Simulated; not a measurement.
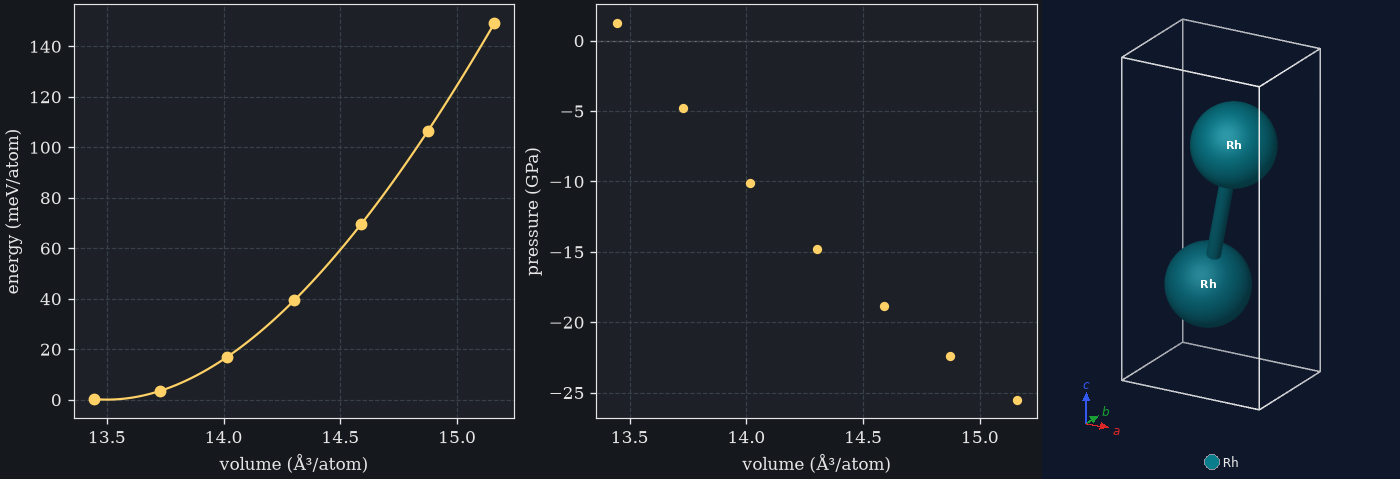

Calculation: plane-wave DFT, no spin polarisation; energies at scaled volumes of the given cell, shape and fractions fixed, counted from the fit's minimum, third-order Birch-Murnaghan fit. Level: PBE0.

- k mesh: 6×6×4
- occupations: Fermi–Dirac
- smearing width: 0.05 eV
- potentials: built-in PAW
- wave cutoff: 420 eV
- density cutoff: 1680 eV

Cell as given: a = 2.731 Å, b = 2.731 Å, c = 4.428 Å, α = 90.00°, β = 90.00°, γ = 120.00°; 2 atoms.

Caption: Energy and pressure against volume for Rh, space group P6_3/mmc (No. 194). The conventional cell is drawn beside the plot.

A third-order Birch–Murnaghan fit gives V0 = 13.50 Å³/atom, B0 = 298 GPa and B′ = 5.2. The energy rises from 0 meV/atom at volume 13.44 Å³/atom to 149 meV/atom at 15.16 Å³/atom. The pressure falls from 1.24 GPa at volume 13.44 Å³/atom to −25.50 GPa at 15.16 Å³/atom, and changes sign near 13.50 Å³/atom.

Note: coarse k mesh; the atomic fractions, and in a volume scan the shape, are frozen while scaling, which makes layered, chain and framework solids too stiff.

Time and hardware: a run of the PBE0 equation of state behind this (2 atoms in its input) took 92 s (wall time) on 2 threads of Arm Neoverse V1. The host was shared, and the program was a development build.
